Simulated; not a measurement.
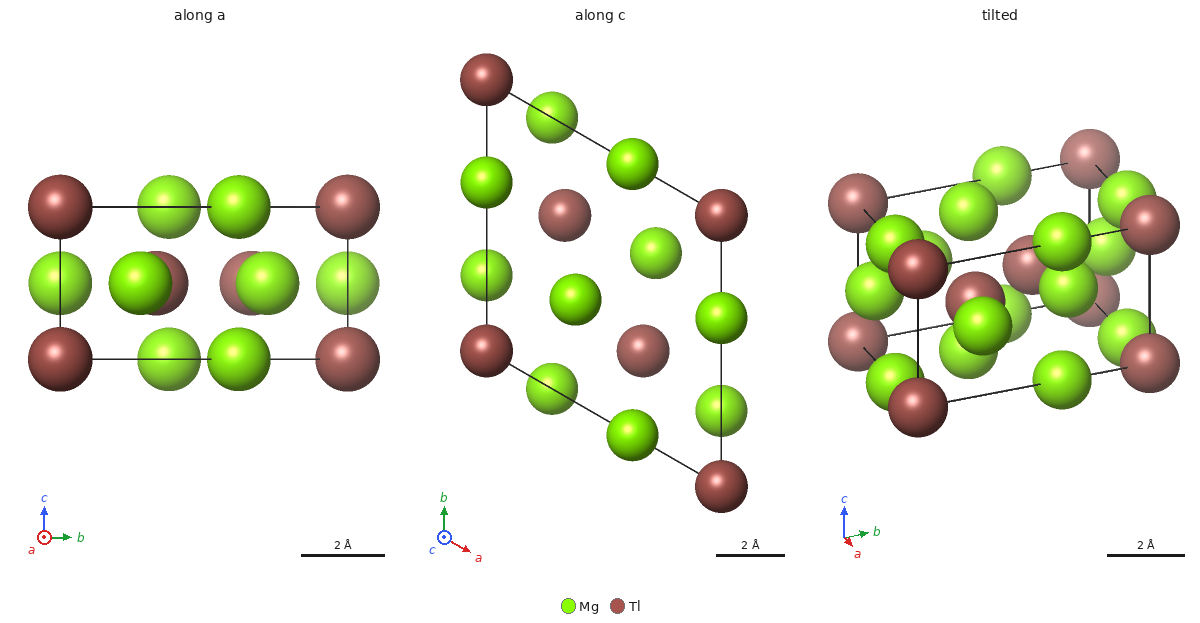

The crystal in a spheres-only representation, seen along the a axis, along the c axis and slightly off an axis. The conventional unit cell is outlined; an atom on or near a face, edge or corner is repeated at each equivalent position.

> Formula?

Mg$_{2}$Tl. The cell holds 6 Mg, 3 Tl, counting shared atoms by their share.

> What lattice type does the structure have?

Primitive hexagonal.

> Give the space group.

P-62m (No. 189), with Mg on 3g, Mg on 3f, Tl on 2d and Tl on 1a.

Its origin is a structure listed in the Materials Project. Earlier steps of the study may have refined or changed the cell and positions. It was run through an electronic-structure code as a DFT input.

Timing: the PBE single point behind this (9 atoms in its input) took 10 s of wall time on one thread of Arm Neoverse V2, with a peak memory of 0.41 GiB. The host was shared, and the program was a development build.
